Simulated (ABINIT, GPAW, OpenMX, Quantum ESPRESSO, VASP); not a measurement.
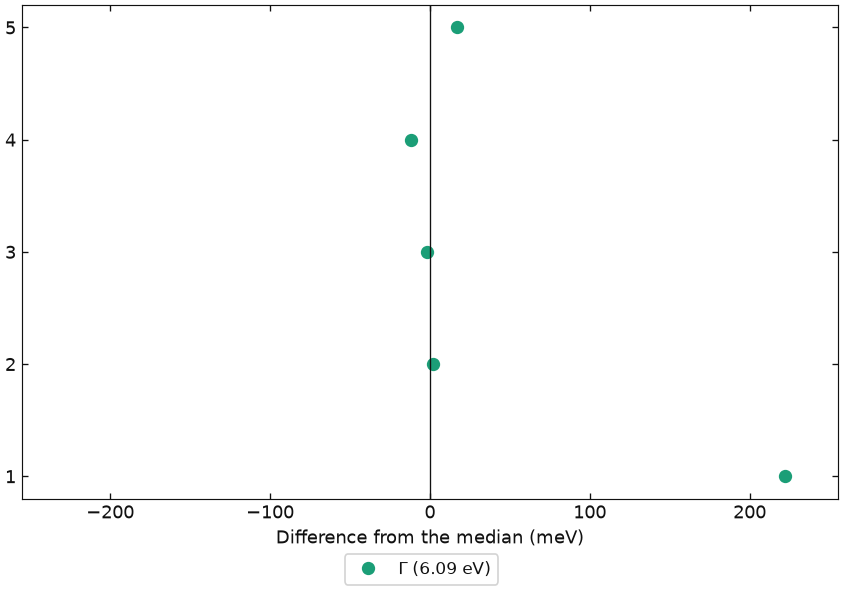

Direct gap at Γ, for Al₂O₃, space group R-3 (No. 148), 10 atoms in the primitive cell; a = 4.798 Å, c = 13.388 Å (hexagonal axes). Five programs ran PBE (no spin polarisation, no spin-orbit coupling) on the same cell and 7×7×7 k mesh. The plot shows each result less the median of the plane-wave runs, which the legend gives. The cell is at 8 GPa in ABINIT.

### The programs are ABINIT, GPAW, OpenMX, Quantum ESPRESSO and VASP. Which number lies farthest out, and which program is it likely to be?

Number 1, off by +222 meV at Γ; it is OpenMX (local basis). The numbers: 1 OpenMX; 2 VASP; 3 Quantum ESPRESSO; 4 ABINIT; 5 GPAW.

The plane-wave programs (ABINIT, VASP, Quantum ESPRESSO and GPAW) agree within 29 meV at this point. OpenMX departs by +222 meV (at Γ).

| program | kind | valence electrons | Γ (eV) |
| --- | --- | --- | --- |
| OpenMX | local basis | 48 | 6.307 |
| VASP | plane waves | 48 | 6.087 |
| Quantum ESPRESSO | plane waves | 48 | 6.083 |
| ABINIT | plane waves | 48 | 6.073 |
| GPAW | plane waves | 48 | 6.102 |

Settings. OpenMX 2013 PBE set, Al7.0-s2p2d1, O6.0-s2p2d1, grid cutoff 400 Ry, Fermi-Dirac smearing of 0.05 eV (OpenMX 3.8.5). VASP PAW PBE potentials, release 64 (Al, O), 500 eV cutoff, Fermi-Dirac smearing of 0.05 eV (VASP). SSSP 1.3 efficiency PBE, 748 eV cutoff, Fermi-Dirac smearing of 0.05 eV (Quantum ESPRESSO). JTH PAW PBE v2.0, 626 eV cutoff, Fermi-Dirac smearing of 0.05 eV (ABINIT). GPAW PAW data sets (gpaw-data 1.2.1), 800 eV cutoff, Fermi-Dirac smearing of 0.05 eV (GPAW 26.7.0).

LDA, GGA and most meta-GGA functionals understate gaps. The usual form of Al2O3 is corundum. OpenMX: the basis of atomic orbitals isn't converged, which shifts gaps and empty levels.

Wall time with 10 atoms in the input: PBE single point in Quantum ESPRESSO, 7.1 min on one thread. Time covers all that its run computed. The hosts were shared with other jobs. Quantum ESPRESSO was version 7.5.
